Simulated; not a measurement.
System: Bi2Se3, space group R-3m, 5 atoms in the primitive cell; unstrained, a = 4.143 Å, c = 28.636 Å (hexagonal axes). The cell is sheared in the xy plane (tensor component εxy = 0.5 times the value listed). The atoms keep their fractional positions. Points keep the names of the unstrained cell; those that the strain makes unlike carry their reduced coordinates. Computed with an electronic-structure code: PBE, all-electron LAPW, no spin polarisation, no spin-orbit coupling, 8×8×8 k mesh, Fermi-Dirac smearing of 0.05 eV.

At 0 % the lowest conduction levels at the points plotted lie 0.22 eV (Γ), 0.63 eV (Z), 0.84 eV (L (0 0 ½)), 0.84 eV (L (½ 0 0)) and 0.84 eV (L (0 ½ 0)) above the valence top at Γ.

### How does each level move from −4 % to +4 %?

Γ goes from 0.16 through a maximum of 0.22 eV near 0 % to 0.16 eV, Z goes from 0.56 through a maximum of 0.63 eV near 0 % to 0.56 eV, L (0 0 ½) stays within 0.01 eV, L (½ 0 0) rises by 0.36 eV and L (0 ½ 0) falls by 0.36 eV. Unstrained, the L points are equivalent. At −4 % the lowest conduction level is 0.65 eV at L (½ 0 0), 0.83 eV at L (0 0 ½) and 1.01 eV at L (0 ½ 0) above the valence top, a splitting of 0.37 eV, or 91 meV for each 1 % of strain on average. The lowest is the one at Γ, over the whole range, so among these points the gap stays direct.

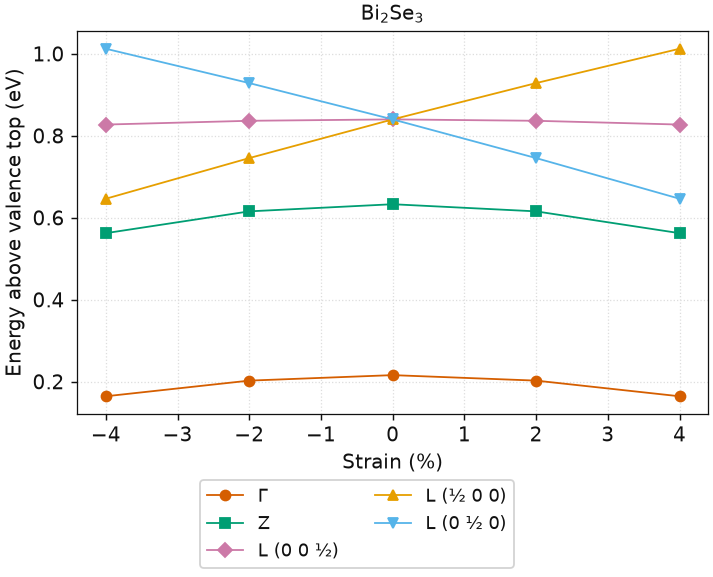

Lowest conduction level at each named k point, counted from the valence-band top at Γ.

```
strain  Γ (eV)  Z (eV)  L (0 0 ½) (eV)  L (½ 0 0) (eV)  L (0 ½ 0) (eV)
  −4 %    0.16    0.56            0.83            0.65            1.01
  −2 %    0.20    0.62            0.84            0.75            0.93
   0 %    0.22    0.63            0.84            0.84            0.84
  +2 %    0.20    0.62            0.84            0.93            0.75
  +4 %    0.16    0.56            0.83            1.01            0.65
```

Spin-orbit coupling is left out, which matters for Bi and Se and can close so small a gap. With spin-orbit coupling the bands at Γ invert, which makes this a topological insulator.

Run times: 5 timed runs behind this (PBE single point; inputs of 5 atoms) took 33 s to 3.6 min of wall time each (median 3.4 min), on 4 threads of AMD EPYC 7R43 (Zen 3). Launch command: `dft run input.yaml --threads 4 --pin off --max-ram 12288MiB --backend cpu --events-out ev --progress --plain --runs-dir out`. The hosts were shared, so the times are rough. The program was a development build.
